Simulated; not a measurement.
System: TiPt.

The calculation's input:

```
crystal:
  lattice:
    - [3.1792914431, 0.0, 0.0]
    - [0.0, 4.4961970776, 0.0]
    - [0.0, 2.2480985388, 2.2480985388]
  atoms:
    - { symbol: Ti, position: [0.5, 0.5, 0.0] }
    - { symbol: Pt, position: [0.0, 0.0, 0.0] }
basis:
  ecutwfc: 420
kpoints:
  mp_grid: { grid: [11, 8, 15] }
hamiltonian:
  xc: pbe
scf:
  occupations: { method: gaussian, width: 0.1 }
output:
  forces: true
  stress: true
  eigenvalues: true
  write_density: true
  write_potential: true
  elf: true
  volumetric_format: npy
```

Launched as:

```sh
dft run input.yaml --threads 2 --pin off --max-ram 6144MiB --backend cpu --events-out ev --progress --plain --runs-dir out
```

Below, planes, directions and counts refer to the conventional cell (a = 3.18 Å, b = 3.18 Å, c = 3.18 Å, α = 90.00°, β = 90.00°, γ = 90.00°).

Space group Pm-3m; computed without spin polarisation.

Method: DFT PBE, scalar-relativistic, plane waves, PAW.

> What will maps of the valence pseudo-density and electron localisation function show?

Ti–Pt (2.75 Å): ρ at the midpoint is about 0.32 e/Å³, with its minimum of 0.28 e/Å³ about 1.2 Å from Ti; the ELF is about 0.35 at the midpoint.

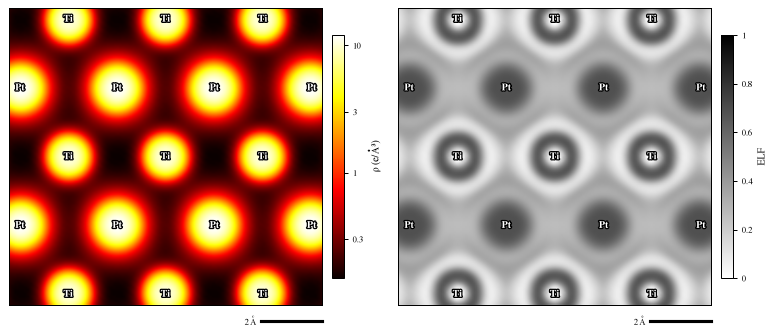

Computed valence pseudo-density and electron localisation function on the (101̄) plane of the conventional cell, in this order. 

The density is the valence pseudo-density of a PAW calculation; it isn't the true density close to the nuclei.

Cost: the PBE single point behind this (2 atoms in its input) needed 5.3 s on 2 threads (processor not recorded). The program was a development build.
